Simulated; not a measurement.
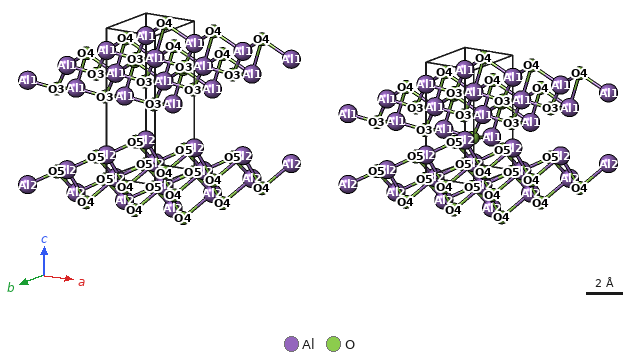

Two geometries of crystalline Al2O3 (set up in P-6m2), drawn at one scale. One is the start of a relaxation, the other its converged end. The picture is a ball-and-stick view of the cell of the calculation, repeated 3 × 3 × 1 with one cell outlined, seen from a free direction.

The calculation used Kohn-Sham DFT of a periodic cell, PBEsol with D3(BJ), built-in PAW. Settings: plane-wave cutoff 420 eV; k-point mesh 11 × 11 × 3; occupations fermi-dirac; smearing width 0.05 eV; no spin polarisation; cell and atoms relaxed; force threshold 0.01 eV/Å; at most 40 steps.

Which of the two is the end point?

Answer. The right one is the relaxed one. The run lets cell and atoms move. The energy falls by 0.155 eV per cell of the calculation in 13 accepted moves (17 points after the start). The largest force component goes from 0.14 to 0.00022 eV/Å. The pressure goes from −4.34 to −0.01 GPa. The line search rejected the trial step at point 6 of the run, counted from 0. The SCF was repeated 3 times at an unchanged geometry on a basis and grid sized afresh for the cell, which shifted the energy by 15.2 meV per cell of the calculation at most. The largest moves relative to the cell, 0.46 Å, are those of O3 and O5. O5 goes along +c. By element the largest moves are O 0.46 Å, Al 0.30 Å. Cell: a = b 2.884 → 2.849 Å (−1.2 %), c 9.337 → 7.192 Å (−23.0 %). Volume −24.9 %. Some distances before and after: Al1–O4 2.176 → 2.147 Å, Al1–O3 1.797 → 1.780 Å. The space group stays P-6m2 (No. 187).

Time and hardware: a run of the PBEsol+D3(BJ) cell relaxation behind this (5 atoms in its input) took 48 s (wall time) on one thread of Intel Xeon at 2.3 GHz, with a peak memory of 0.38 GiB. Command: `dft run input.yaml --threads 1 --pin off --max-ram 3584MiB --backend cpu --events-out ev --progress --plain --runs-dir out`. The host was shared, and the program was a development build.
